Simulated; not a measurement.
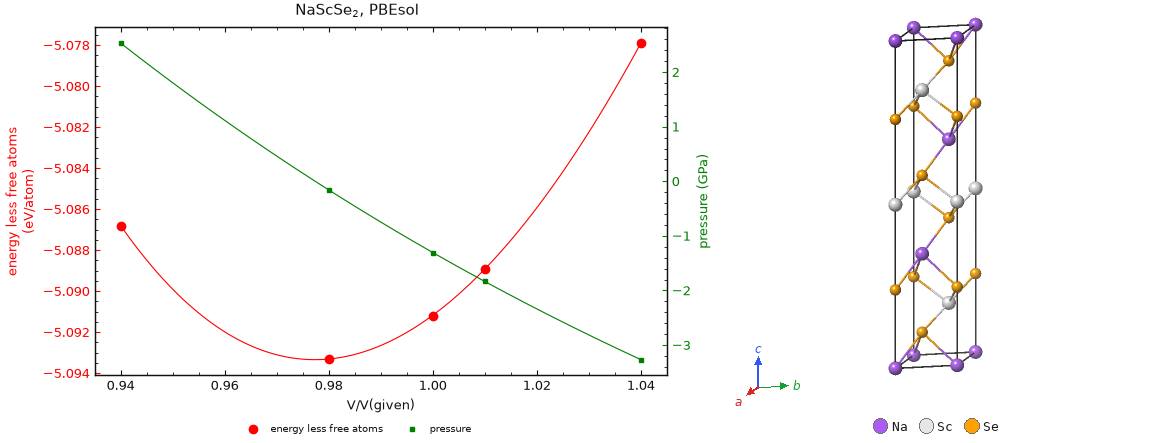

**Figure.** Energy less free atoms and pressure against V/V(given) for NaScSe₂, space group R-3m (No. 166). The conventional cell is drawn beside the plot.

V(given) is 22.95 Å³/atom.

A third-order Birch–Murnaghan fit gives V0 = 22.43 Å³/atom, B0 = 59.8 GPa and B′ = 4.3. The energy less free atoms is −5.0868 eV/atom at V/V(given) 0.94 and −5.0779 eV/atom at 1.04; the lowest computed point is at V/V(given) 0.98 (−5.0933 eV/atom), and no other minimum shows. The pressure falls from 2.531 GPa at V/V(given) 0.94 to −3.267 GPa at 1.04, and changes sign near 0.98.

How it was computed, with an electronic-structure code: periodic Kohn-Sham DFT of a crystal at fixed atoms, scaled to the stated factor times the given cell; pressure positive in compression, energy less spherical unpolarised free atoms. Level: PBEsol.

- method: all-electron LAPW
- relativity: scalar
- k mesh: 7×7×7
- occupations: Fermi–Dirac
- smearing width: 0.02 eV
- basis error target: 1 (meV/atom)
- nucleus: Gaussian

Cell as given: a = 7.264 Å, b = 7.264 Å, c = 7.264 Å, α = 31.30°, β = 31.30°, γ = 31.30°; 4 atoms.

Caveats: the atomic fractions, and in a volume scan the shape, are frozen while scaling, which makes layered, chain and framework solids too stiff.

Input of one of the runs behind the figure:
```
crystal:
  lattice:
    - [1.9595499654, 1.1313467, 6.90267]
    - [-1.9595499654, 1.1313467, 6.90267]
    - [0.0, -2.2626934, 6.90267]
  atoms:
    - { symbol: Na, position: [0.0, 0.0, 0.0] }
    - { symbol: Sc, position: [0.5, 0.5, 0.5] }
    - { symbol: Se, position: [0.23958, 0.23958, 0.23958] }
    - { symbol: Se, position: [0.76042, 0.76042, 0.76042] }
kpoints:
  mp_grid: { grid: [7, 7, 7] }
  band_path:
    path:
      - [0.0, 0.0, 0.0]
      - [0.5, 0.5, 0.5]
      - [0.8154245556, 0.1845754444, 0.5]
      - [0.5, -0.1845754444, 0.1845754444]
      - [0.5, 0.0, 0.0]
      - [0.0, 0.0, 0.0]
      - [0.3422877222, -0.3422877222, 0.0]
      - [0.6577122778, 0.0, 0.3422877222]
      - [0.5, 0.0, 0.5]
    npoints: 14
scf:
  occupations: { method: fermi_dirac, width: 0.02 }
hamiltonian:
  xc: pbesol
  pseudopotentials: { kind: all_electron, lapw: { basis_error: 0.001 } }
output:
  forces: true
  stress: true
  eigenvalues: true
  populations: true
  dos: { projected: true, de: 0.2, e_range: [-14, 8] }
```

Command:
```bash
dft run input.yaml --threads 1 --pin off --max-ram 4096MiB --backend cpu --events-out ev --progress --plain --runs-dir out
```

Run times: 5 timed runs behind this (inputs of 4 atoms) took 22 to 32 s of wall time each (median 24 s), on one thread of Intel Xeon 6975P-C (Granite Rapids). The hosts were shared, so the times are rough. The program was a development build.
